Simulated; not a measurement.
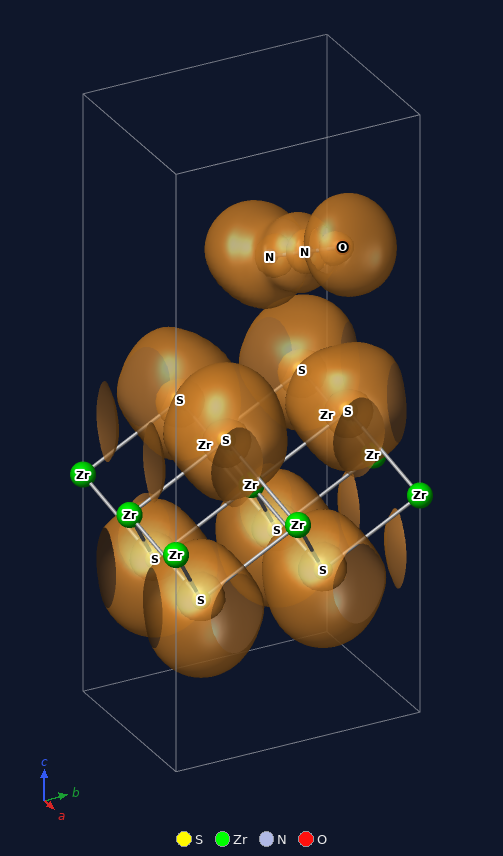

*Zr4S8N2O (slab). Isosurface of the electron localisation function at 0.65 (orange), seen slightly off an axis. Only the valence region is drawn (cores and ρ < 0.01 e/Å³ removed). Sticks mark near contacts.*

The calculation used DFT PBE+D3(BJ), scalar-relativistic, plane waves, PAW.

> Where are the electrons localised?

The ELF exceeds this value in eight regions wrapped around S (the valence shell of each) and one joined region spread over several atoms (N, O), in which their bonds and any lone pairs are merged, counted in one cell of 15 atoms. Counts are for one cell; the picture repeats the cell along the surface.

Values along the shortest contacts:
N–N (1.14 Å): the ELF peaks at about 0.80 between the atoms (inside overlapping PAW spheres, so only a guide); a short, multiple covalent bond. N–O (1.19 Å): the ELF peaks at about 0.80 between the atoms (inside overlapping PAW spheres, so only a guide) (a covalent bond).

> Does the calculation give a band gap?

It is gapped, with a Kohn–Sham gap of 1.1 eV on the k-point mesh (the band edges may lie off the mesh, which would make the gap smaller).

Timing: the PBE+D3(BJ) relaxation behind this (15 atoms in its input) took 6.4 min on 2 threads of Intel Xeon 6975P-C (Granite Rapids), with a peak memory of 1.5 GiB. Launch command: `dft run input.yaml --threads 2 --pin off --max-ram 6144MiB --backend cpu --events-out ev --progress --plain --runs-dir out`. The host was shared, so the time is rough. The program was a development build.
